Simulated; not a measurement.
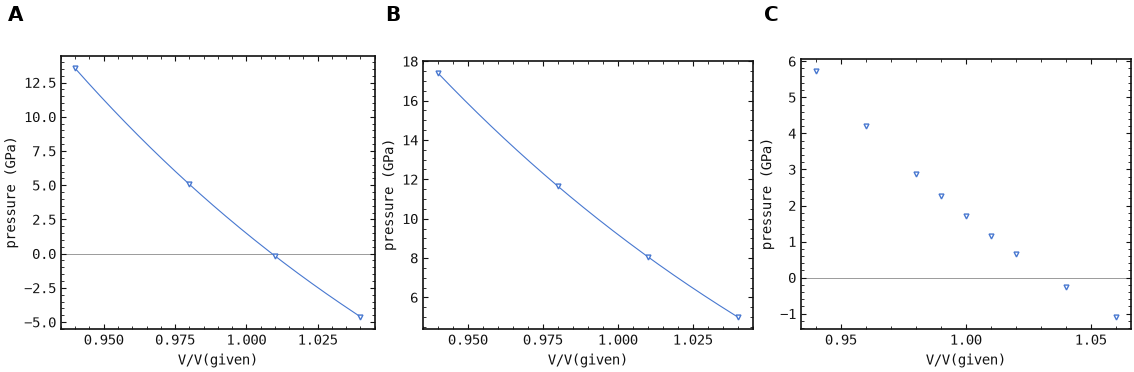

Each panel shows the pressure against V/V(given) for one of these solids: AgCl, Cmcm (No. 63), 20.4 Å³/atom; BaTiO₃, Pm-3m (No. 221), 12.9 Å³/atom; SnS₂, P-3m1 (No. 164), 20.5 Å³/atom.

Calculation: periodic Kohn-Sham DFT of a crystal at fixed atoms, scaled to the stated factor times the given cell; pressure positive in compression, energy less spherical unpolarised free atoms. Level: PBE.

Which panel belongs to which solid?

Answer. A is BaTiO₃ (pressure from −4.6 GPa to 13.5 GPa); B is SnS₂ (pressure from 5.0 GPa to 17.4 GPa); C is AgCl (pressure from −1.090 GPa to 5.717 GPa).

For AgCl, limits of the calculation: field gradient without spin-orbit coupling on heavy atoms; the atomic fractions, and in a volume scan the shape, are frozen while scaling, which makes layered, chain and framework solids too stiff.

For BaTiO₃, limits of the calculation: field gradient without spin-orbit coupling on heavy atoms; no spin-orbit coupling on heavy atoms.

For SnS₂, limits of the calculation: field gradient without spin-orbit coupling on heavy atoms; the volumes run don't bracket the minimum of the energy, so any equilibrium value is extrapolated; the atomic fractions, and in a volume scan the shape, are frozen while scaling, which makes layered, chain and framework solids too stiff.

Cost: 17 timed runs behind this (inputs of 3 to 5 atoms) needed 2 to 40 s of wall time each (median 11 s), on 1 to 2 threads of various Intel Xeon processors. Launch command of the longest: `dft run input.yaml --threads 1 --pin off --max-ram 6144MiB --backend cpu --events-out ev --progress --plain --runs-dir out`. The hosts were shared with other jobs. The program was a development build.
